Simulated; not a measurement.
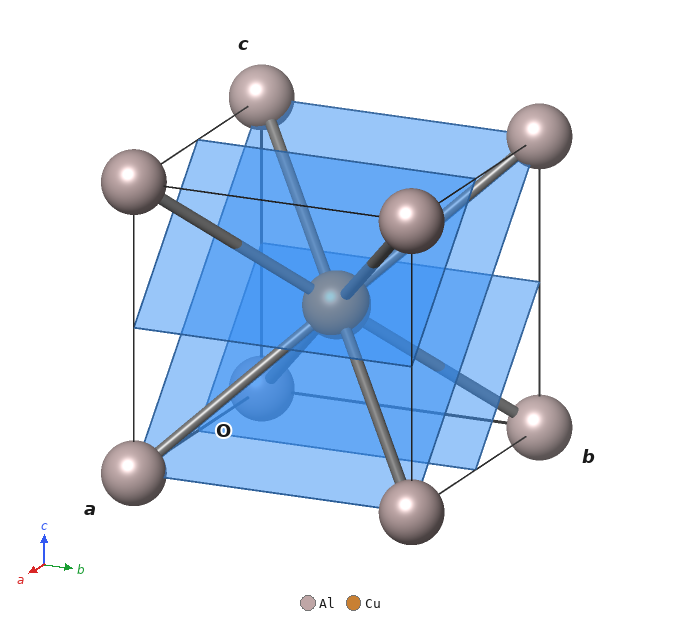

Crystal: AlCu, coordinates from a relaxation with DFT r2SCAN, scalar-relativistic, plane waves, PAW; the starting structure was generated, so it need not be a known form of this composition. Every member of one family of equally spaced planes, hx + ky + lz = a whole number, that cuts the unit cell is shaded (one member passes through the origin O, touching the cell only at an edge or corner). Geometry calculated from the standardised cell; symmetry tolerance 0.002 Å.

a = 2.956 Å, b = 2.956 Å, c = 2.956 Å, α = 90.00°, β = 90.00°, γ = 90.00°.

Which (hkl) family is drawn?

(2 0 2); the opposite sign names the same planes. The member next to the origin meets the axes a at 1/2, b never, c at 1/2.

What is the spacing?

d = 1.045 Å.

Which atoms of the cell lie in these planes (within 0.03 Å)?

The Al atom, the Cu atom.

Run time: the r2SCAN cell relaxation behind this (2 atoms in its input) took 32 s of wall time on one thread (processor not recorded). Command: `dft run input.yaml --threads 1 --pin off --max-ram 1331MiB --backend cpu --events-out ev --progress --plain --runs-dir out`. The program was a development build.
